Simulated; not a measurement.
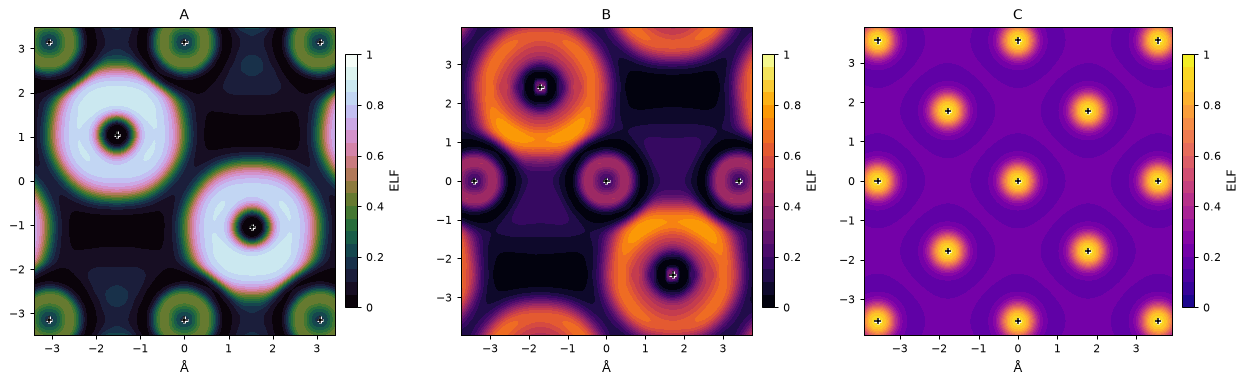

The ELF of 3 systems, each on a plane through atoms (crosses mark nuclei in the plane).

Theory: DFT PBEsol, scalar-relativistic, plane waves, PAW.

System 1: MgTe, the (110) plane of the conventional cell. Space group P6₃/mmc; a cell that goes back to a database of computed crystals (as listed there, or changed since), not necessarily the ambient phase.

```yaml
crystal:
  lattice:
    - [4.18250, 0.00000, 0.00000]
    - [-2.09125, 3.62216, 0.00000]
    - [0.00000, 0.00000, 6.80831]
  atoms:
    - { symbol: Mg, position: [0.00000, 0.00000, 0.50000] }
    - { symbol: Mg, position: [0.00000, 0.00000, 0.00000] }
    - { symbol: Te, position: [0.33333, 0.66667, 0.25000] }
    - { symbol: Te, position: [0.66667, 0.33333, 0.75000] }
```

System 2: Cu, the (100) plane of the conventional cell. Space group Fm-3m; computed without spin polarisation.

System 3: MgS, the (110) plane of the conventional cell. Space group P6₃/mmc; a cell that goes back to a database of computed crystals (as listed there, or changed since), not necessarily the ambient phase.

Match each panel to its system.

Panel A is system 3, MgS: the plane holds Mg and S. Mg–S (2.60 Å): the ELF peaks at about 0.90 in the valence shell of S, 0.9 Å from its nucleus, and falls to about 0.05 next to Mg; a largely ionic contact. Panel B is system 1, MgTe: the plane holds Mg and Te. Mg–Te (2.95 Å): the ELF peaks at about 0.80 in the valence shell of Te, 1.4 Å from its nucleus, and is about 0.80 at the midpoint. Panel C is system 2, Cu: the plane holds Cu. Cu–Cu (2.52 Å): the ELF is about 0.20 at the midpoint: no shared electron pair shows on this line.

Timing: 3 timed runs behind this (PBEsol cell relaxation) took 2.3 to 18 s of wall time each, on 1 to 4 threads of various Arm Neoverse and Intel Xeon processors. Launch command of the longest: `dft run input.yaml --threads 1 --pin off --max-ram 2560MiB --backend cpu --events-out ev --progress --plain --runs-dir out`. The hosts were shared with other jobs. The program was a development build.
